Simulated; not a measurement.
**What a change does: single-point calculation on Ti₃Al**

System: Ti₃Al (Fm-3m, 4 atoms in the cell, total charge +0.1).
Method of run A: DFT PBE, scalar-relativistic, plane waves, PAW, spin-polarised.

The structure derives from a Materials Project entry. Text and figures count atoms from 1; the logs count them from 0 in places.

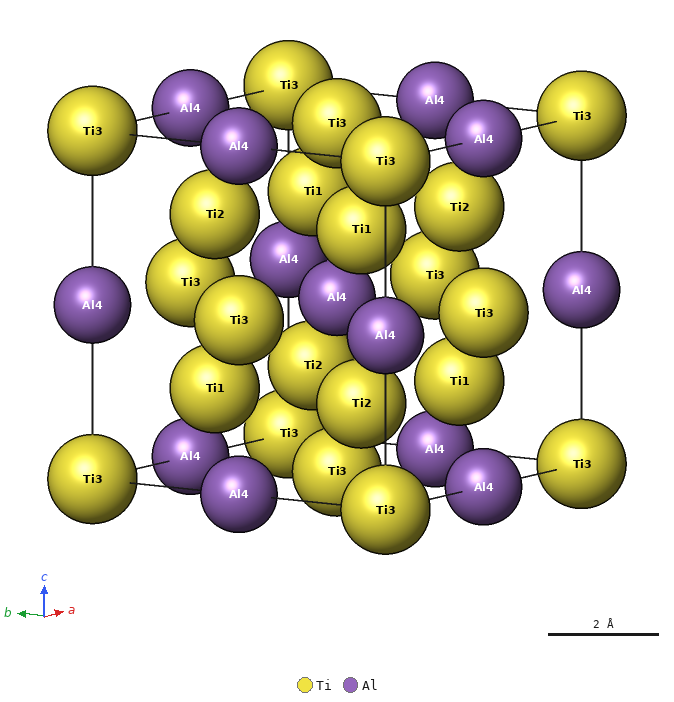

Fig. 1: The structure (spheres-only view of the cell 4 times as large as that of the calculation, set on its symmetry axes, seen at an oblique angle; atoms are numbered from 1 in the order of the input).

## Input file, run A
```yaml
crystal:
  lattice:
    - [0.0, 3.231781, 3.231781]
    - [3.231781, 0.0, 3.231781]
    - [3.231781, 3.231781, 0.0]
  atoms:
    - { symbol: Ti, position: [0.75, 0.75, 0.75], spin: 0.23 }
    - { symbol: Ti, position: [0.25, 0.25, 0.25], spin: 0.23 }
    - { symbol: Ti, position: [0.0, 0.0, 0.0], spin: 1.03 }
    - { symbol: Al, position: [0.5, 0.5, 0.5], spin: -0.03 }
magnetization:
  spin_polarized: true
total_charge: 0.1
basis:
  ecutwfc: 420
  fft_grid_basis: typed
kpoints:
  mp_grid: { grid: [10, 10, 10] }
hamiltonian:
  xc: pbe
scf:
  occupations: { method: gaussian, width: 0.05 }
output:
  forces: true
  stress: true
  eigenvalues: true
  bader: true
  write_density: true
  volumetric_format: npy
  populations: true
```

Command:
```bash
dft run input.yaml --threads 2 --pin off --max-ram 5120MiB --backend cpu --events-out ev --progress --plain --runs-dir out
```

Hardware: 2 threads of Intel Xeon (Sapphire Rapids), 16 GiB of memory available, shared host.

## Output, shortened to warnings, some set-up lines, iterations and results (run A)
```
Basis set: ecut = 420 eV, 1363 PW (Γ), exchange–correlation on 64×64×64 points (8 copies of the dense FFT grid, shifted against one another)
Symmetry: 48 space group operations
k-points: 47 of 1000
Initial density: superposition of atomic densities (chi_scale 0.1, normalization cell)
[...]
SCF iter   1: F=—  HF=-8037.447901 eV  |F-HF|=—  |Δ(HF+E_count)|=         —  Δρ=3.05e-2 (↑3.05e-2 ↓1.63e-2)  dr2=1.23e0  dr2_m=1.09e-1  M=0.934 μB ∫|m|=0.983 μB  β_m=0.30  …
SCF iter   2: F=—  HF=-8037.650557 eV  |F-HF|=—  |Δ(HF+E_count)|=   2.03e-1  Δρ=1.78e-2 (↑1.78e-2 ↓1.05e-2)  dr2=4.64e-1  dr2_m=3.45e-2  M=1.112 μB ∫|m|=1.157 μB  β_m=0.50  …
SCF iter   3: F=—  HF=-8038.219637 eV  |F-HF|=—  |Δ(HF+E_count)|=   5.69e-1  Δρ=7.10e-3 (↑7.10e-3 ↓5.06e-3)  dr2=5.94e-2  dr2_m=1.20e-2  M=1.514 μB ∫|m|=1.552 μB  β_m=0.75  …
SCF iter   4: F=—  HF=-8038.334544 eV  |F-HF|=—  |Δ(HF+E_count)|=   1.15e-1  Δρ=3.01e-3 (↑2.88e-3 ↓3.01e-3)  dr2=4.99e-3  dr2_m=4.38e-3  M=1.827 μB ∫|m|=1.878 μB  β_m=0.87  …
SCF iter   5: F=—  HF=-8038.337231 eV  |F-HF|=—  |Δ(HF+E_count)|=   2.69e-3  Δρ=2.83e-3 (↑2.83e-3 ↓7.84e-4)  dr2=5.87e-3  dr2_m=1.50e-3  M=1.923 μB ∫|m|=1.996 μB  β_m=0.76  …
SCF iter   6: F=—  HF=-8038.339110 eV  |F-HF|=—  |Δ(HF+E_count)|=   1.88e-3  Δρ=4.92e-4 (↑2.24e-4 ↓4.92e-4)  dr2=1.68e-4  dr2_m=6.63e-5  M=1.942 μB ∫|m|=2.018 μB  β_m=0.88  …
SCF iter   7: F=—  HF=-8038.339193 eV  |F-HF|=—  |Δ(HF+E_count)|=   8.37e-5  Δρ=3.04e-4 (↑3.04e-4 ↓1.90e-4)  dr2=2.35e-5  dr2_m=3.60e-5  M=1.942 μB ∫|m|=2.023 μB  β_m=0.94  …
SCF iter   8: F=—  HF=-8038.339219 eV  |F-HF|=—  |Δ(HF+E_count)|=   2.52e-5  Δρ=7.58e-5 (↑7.58e-5 ↓2.69e-5)  dr2=5.53e-6  dr2_m=1.05e-6  M=1.948 μB ∫|m|=2.031 μB  β_m=0.97  …
SCF iter   9: F=—  HF=-8038.339219 eV  |F-HF|=—  |Δ(HF+E_count)|=   6.37e-7  Δρ=1.65e-5 (↑7.50e-6 ↓1.65e-5)  dr2=1.92e-7  dr2_m=6.73e-8  M=1.948 μB ∫|m|=2.031 μB  β_m=0.99  …
SCF iter  10: F=—  HF=-8038.339219 eV  |F-HF|=—  |Δ(HF+E_count)|=   2.17e-7  Δρ=2.59e-6 (↑1.26e-6 ↓2.59e-6)  dr2=3.05e-9  dr2_m=1.89e-9  M=1.948 μB ∫|m|=2.032 μB  β_m=0.99  …
SCF iter  11: F=-8038.339219 eV  HF=-8038.339219 eV  |F-HF|=1.29e-8  |Δ(HF+E_count)|=   2.35e-9  Δρ=2.18e-6 (↑2.18e-6 ↓1.50e-6)  dr2=1.40e-8  dr2_m=2.67e-10  M=1.948 μB …
SCF 1 converged in 11 iterations: F = -8038.339219 eV  dr2 = 1.40e-8
SCF converged after 11 iterations
Magnetization: 1.9481 μB (20.4241 up, 18.4759 down)
Absolute magnetization: 2.0387 μB (∫|ρ↑−ρ↓|, with the PAW one-centre terms)
Spin contamination: 0.1015 ħ² per cell (⟨S²⟩ above its minimum at these occupations)
Per-site moments (μB) at R_I (Å): [(0.23979157667054907, 1.1545068337554991), (0.23979157667054893, 1.1545068337554991), (1.0391355298421228, 1.1545068337554991), (-0.028404204761019253, 1.1545068337554991)]
Free energy (F): -8038.339219 eV
Harris-Foulkes:  -8038.339219 eV  (|F-HF|=1.29e-8)
Internal energy: -8038.333814 eV  (E = F + TS)
E sigma→0 (E₀):  -8038.336516 eV
Entropy (-TS):   -0.005406 eV (-1.351 meV/atom)
Fermi energy:    11.922001 eV
--- Per-component energies (eV) ---
  E_band       = -492.909643
  E_kinetic    = 839.770324
  E_local      = -2821.014361  (includes V_loc(G=0)·N_el)
  E_nonlocal   = 36.023292
  E_hartree    = 1182.037169
  E_xc         = -331.639594
  E_vxc        = -394.117738  (∫ρ·V_xc dr)
  E_paw        = -3611.115124  (= ΣΔE_a)
  E_vpaw       = -517.646324  (= ΣTr[D̂ρ^β])
  E_aug_tail   = 0.000374  (compensation charges beyond the density's cutoff)
  E_ewald      = -3332.395894
  E_smearing   = -0.005406  (= −TS)
  E_closure    = -0.000000  (closes the sum)
  E_deformation_potential = 2.109216  (in the stress; not in F)
  Σ components = -8038.339219   (vs F -8038.339219, Δ=0.00e0)
--- Forces (eV/Å), atoms counted from 1 ---
  atom   1  Ti     0.00000000    -0.00000000     0.00000000
  atom   2  Ti     0.00000000    -0.00000000    -0.00000000
  atom   3  Ti    -0.00000000     0.00000000     0.00000000
  atom   4  Al     0.00000000    -0.00000000     0.00000000
  max |Σ_I F_I| component: 2.78e-17 eV/Å
--- Stress (GPa, compression-positive) ---
        1.493407       0.000000       0.000000
        0.000000       1.493407      -0.000000
       -0.000000      -0.000000       1.493407
  P = ⅓ Tr σ = 1.4934 GPa (14.934 kbar)
--- Löwdin populations: 4 sites ---
  site symbol       q [e]    m [muB]
     0     Ti     11.5227     0.2779
     1     Ti     11.5227     0.2779
     2     Ti     11.6841     1.3413
     3     Al      3.8658    -0.0277
  spilling = 0.007835 (of n_electrons = 38.900000)
--- Bader charges: 4 sites ---
  site symbol  charge [e]  shift [e]    m [muB]
     0     Ti      0.5038     0.0005     0.3296
     1     Ti      0.5038     0.0005     0.3296
     2     Ti      0.2295     0.0002     1.2751
     3     Al     -1.1371     0.0008     0.0139
  estimated error of the sums over rays = 4.6e-4 e
```

For run B the input was changed thus:
```diff
-total_charge: 0.1
+total_charge: -0.1
```

How does run B compare with run A?

The total energies belong to different systems, so their difference says nothing on which is more stable or more accurate. The pressure goes from 1.49 to −1.85 GPa. A charged cell is computed with a uniform neutralising background, so its energy and pressure depend on the cell and aren't those of a real crystal. The number of SCF iterations is the same.

## Output, shortened to warnings, some set-up lines, iterations and results (run B)
```
Basis set: ecut = 420 eV, 1363 PW (Γ), exchange–correlation on 64×64×64 points (8 copies of the dense FFT grid, shifted against one another)
Symmetry: 48 space group operations
k-points: 47 of 1000
Initial density: superposition of atomic densities (chi_scale 0.1, normalization cell)
[...]
SCF iter   1: F=—  HF=-8035.345177 eV  |F-HF|=—  |Δ(HF+E_count)|=         —  Δρ=3.87e-2 (↑3.87e-2 ↓2.07e-2)  dr2=2.22e0  dr2_m=1.28e-1  M=0.898 μB ∫|m|=0.946 μB  β_m=0.30  …
SCF iter   2: F=—  HF=-8035.275295 eV  |F-HF|=—  |Δ(HF+E_count)|=   6.99e-2  Δρ=2.17e-2 (↑2.17e-2 ↓1.24e-2)  dr2=7.47e-1  dr2_m=3.76e-2  M=1.089 μB ∫|m|=1.135 μB  β_m=0.48  …
SCF iter   3: F=—  HF=-8035.762629 eV  |F-HF|=—  |Δ(HF+E_count)|=   4.87e-1  Δρ=7.15e-3 (↑7.15e-3 ↓5.27e-3)  dr2=6.13e-2  dr2_m=1.05e-2  M=1.445 μB ∫|m|=1.492 μB  β_m=0.74  …
SCF iter   4: F=—  HF=-8035.946329 eV  |F-HF|=—  |Δ(HF+E_count)|=   1.84e-1  Δρ=3.14e-3 (↑3.14e-3 ↓2.93e-3)  dr2=3.96e-3  dr2_m=5.04e-3  M=1.727 μB ∫|m|=1.787 μB  β_m=0.87  …
SCF iter   5: F=—  HF=-8035.949819 eV  |F-HF|=—  |Δ(HF+E_count)|=   3.49e-3  Δρ=1.09e-3 (↑1.09e-3 ↓7.23e-4)  dr2=2.29e-4  dr2_m=4.38e-4  M=1.874 μB ∫|m|=1.955 μB  β_m=0.93  …
SCF iter   6: F=—  HF=-8035.949888 eV  |F-HF|=—  |Δ(HF+E_count)|=   6.95e-5  Δρ=4.03e-4 (↑3.97e-4 ↓4.03e-4)  dr2=5.24e-4  dr2_m=1.11e-5  M=1.897 μB ∫|m|=1.983 μB  β_m=0.82  …
SCF iter   7: F=—  HF=-8035.949964 eV  |F-HF|=—  |Δ(HF+E_count)|=   7.57e-5  Δρ=3.97e-4 (↑3.97e-4 ↓2.01e-4)  dr2=1.04e-4  dr2_m=4.27e-5  M=1.902 μB ∫|m|=1.991 μB  β_m=0.89  …
SCF iter   8: F=—  HF=-8035.950040 eV  |F-HF|=—  |Δ(HF+E_count)|=   7.58e-5  Δρ=1.77e-4 (↑1.77e-4 ↓4.30e-5)  dr2=2.85e-5  dr2_m=5.44e-6  M=1.910 μB ∫|m|=2.000 μB  β_m=0.94  …
SCF iter   9: F=—  HF=-8035.950050 eV  |F-HF|=—  |Δ(HF+E_count)|=   9.99e-6  Δρ=3.48e-5 (↑3.48e-5 ↓3.14e-5)  dr2=6.43e-8  dr2_m=6.61e-7  M=1.912 μB ∫|m|=2.002 μB  β_m=0.97  …
SCF iter  10: F=—  HF=-8035.950050 eV  |F-HF|=—  |Δ(HF+E_count)|=   6.49e-7  Δρ=6.74e-6 (↑6.74e-6 ↓4.90e-6)  dr2=2.44e-8  dr2_m=1.61e-8  M=1.914 μB ∫|m|=2.005 μB  β_m=0.99  …
SCF iter  11: F=-8035.950050 eV  HF=-8035.950050 eV  |F-HF|=4.32e-8  |Δ(HF+E_count)|=   1.92e-8  Δρ=3.17e-6 (↑3.16e-6 ↓3.17e-6)  dr2=4.65e-8  dr2_m=2.81e-10  M=1.914 μB …
SCF 1 converged in 11 iterations: F = -8035.950050 eV  dr2 = 4.65e-8
SCF converged after 11 iterations
Magnetization: 1.9143 μB (20.5071 up, 18.5929 down)
Absolute magnetization: 2.0153 μB (∫|ρ↑−ρ↓|, with the PAW one-centre terms)
Spin contamination: 0.0988 ħ² per cell (⟨S²⟩ above its minimum at these occupations)
Per-site moments (μB) at R_I (Å): [(0.23139510869903032, 1.1545068337554991), (0.23139510869903046, 1.1545068337554991), (1.028740481360353, 1.1545068337554991), (-0.028549752471088215, 1.1545068337554991)]
Free energy (F): -8035.950050 eV
Harris-Foulkes:  -8035.950050 eV  (|F-HF|=4.32e-8)
Internal energy: -8035.944097 eV  (E = F + TS)
E sigma→0 (E₀):  -8035.947074 eV
Entropy (-TS):   -0.005953 eV (-1.488 meV/atom)
Fermi energy:    11.969227 eV
--- Per-component energies (eV) ---
  E_band       = -489.607119
  E_kinetic    = 843.256830
  E_local      = -2822.086112  (includes V_loc(G=0)·N_el)
  E_nonlocal   = 36.848946
  E_hartree    = 1183.830651
  E_xc         = -333.571568
  E_vxc        = -396.654712  (∫ρ·V_xc dr)
  E_paw        = -3611.827325  (= ΣΔE_a)
  E_vpaw       = -518.633336  (= ΣTr[D̂ρ^β])
  E_aug_tail   = 0.000374  (compensation charges beyond the density's cutoff)
  E_ewald      = -3332.395894
  E_smearing   = -0.005953  (= −TS)
  E_closure    = -0.000000  (closes the sum)
  E_deformation_potential = -2.109216  (in the stress; not in F)
  Σ components = -8035.950050   (vs F -8035.950050, Δ=0.00e0)
--- Forces (eV/Å), atoms counted from 1 ---
  atom   1  Ti     0.00000000     0.00000000     0.00000000
  atom   2  Ti     0.00000000    -0.00000000     0.00000000
  atom   3  Ti    -0.00000000     0.00000000    -0.00000000
  atom   4  Al     0.00000000     0.00000000     0.00000000
  max |Σ_I F_I| component: 4.63e-17 eV/Å
--- Stress (GPa, compression-positive) ---
       -1.847740       0.000000       0.000000
        0.000000      -1.847740       0.000000
        0.000000      -0.000000      -1.847740
  P = ⅓ Tr σ = -1.8477 GPa (-18.477 kbar)
--- Löwdin populations: 4 sites ---
  site symbol       q [e]    m [muB]
     0     Ti     11.5689     0.2668
     1     Ti     11.5689     0.2668
     2     Ti     11.7273     1.3250
     3     Al      3.9096    -0.0268
  spilling = 0.008323 (of n_electrons = 39.100000)
--- Bader charges: 4 sites ---
  site symbol  charge [e]  shift [e]    m [muB]
     0     Ti      0.4513     0.0006     0.3190
     1     Ti      0.4513     0.0006     0.3190
     2     Ti      0.1827     0.0003     1.2639
     3     Al     -1.1853     0.0009     0.0124
  estimated error of the sums over rays = 4.6e-4 e
```

## The two runs side by side

| quantity | run A | run B |
| --- | --- | --- |
| outcome | converged | converged |
| free energy per atom (eV) | −2009.5848 | −2008.9875 |
| energy per atom, smearing taken to zero (eV) | −2009.5841 | −2008.9868 |
| gap on the mesh (eV) | 0.00 | 0.00 |
| net moment of the cell (μB) | 1.95 | 1.91 |
| absolute moment of the cell (μB) | 2.04 | 2.02 |
| pressure (GPa) | 1.49 | −1.85 |
| largest force (eV/Å) | 0.000 | 0.000 |
| SCF iterations | 11 | 11 |
| irreducible k-points | 47 | 47 |
| plane waves at Γ | 1363 | 1363 |
| wall time (shared host) | 22 s | 22 s |
